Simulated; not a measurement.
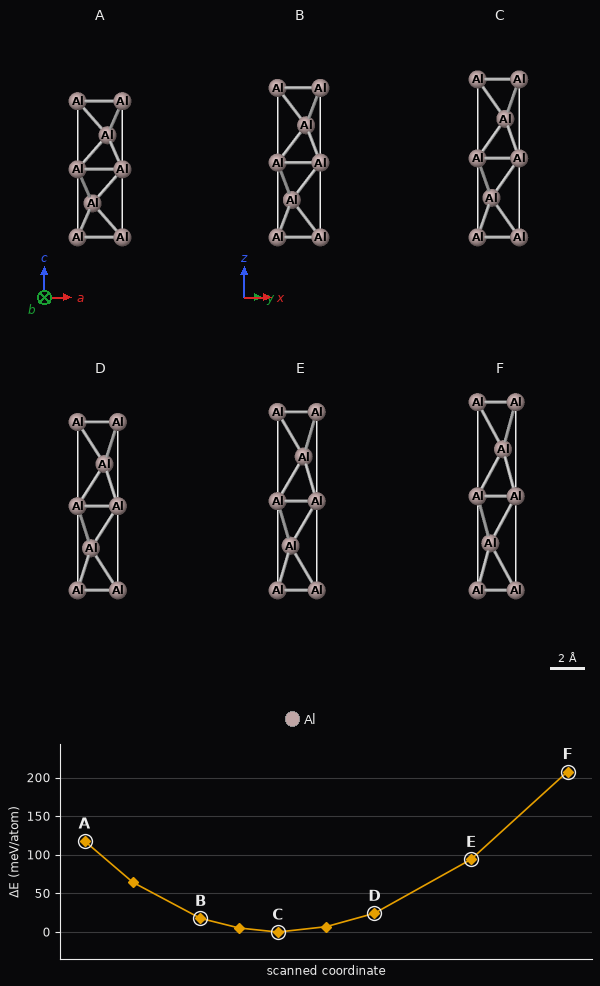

Frames of a one-coordinate scan of solid Al (P6_3/mmc). x, y and z are the Cartesian axes of the input. Style: ball-and-stick. Shown: the cell of the calculation, repeated 1 × 1 × 1 with one cell outlined, along the b axis.

All numbers below come from DFT PBEsol, scalar-relativistic, plane waves, PAW. Set-up: plane-wave cutoff 420 eV; k-point mesh 24 × 24 × 6; occupations gaussian; smearing width 0.15 eV; no spin polarisation. Energies (free energies at the smearing named) are counted from the relaxed crystal.

Q: What is being scanned?

A: The ratio of the cell's length along z to its lengths across, counted as 1 for the reference, is changed at fixed volume (a c/a path), with the atoms kept at their fractional coordinates. In the frames the relative ratio is 0.80 (A), 0.92 (B), 1.00 (C), 1.10 (D), 1.20 (E), 1.30 (F). The lowest computed point lies at the relative ratio 1.00 (0.0 meV/atom). The distortion keeps the space group P6_3/mmc. At the relative ratio 1.30 the cell of the drawing goes a 2.836 → 2.599 Å, b 2.836 → 2.599 Å, c 9.322 → 11.104 Å.

Run times: 9 of the runs behind this (PBEsol single point; inputs of 4 atoms) took 17 to 35 s of wall time each (median 26 s), on one thread of Intel Xeon at 2.5 GHz (Skylake/Cascade Lake). The hosts were shared, so the times are rough. The program was a development build.
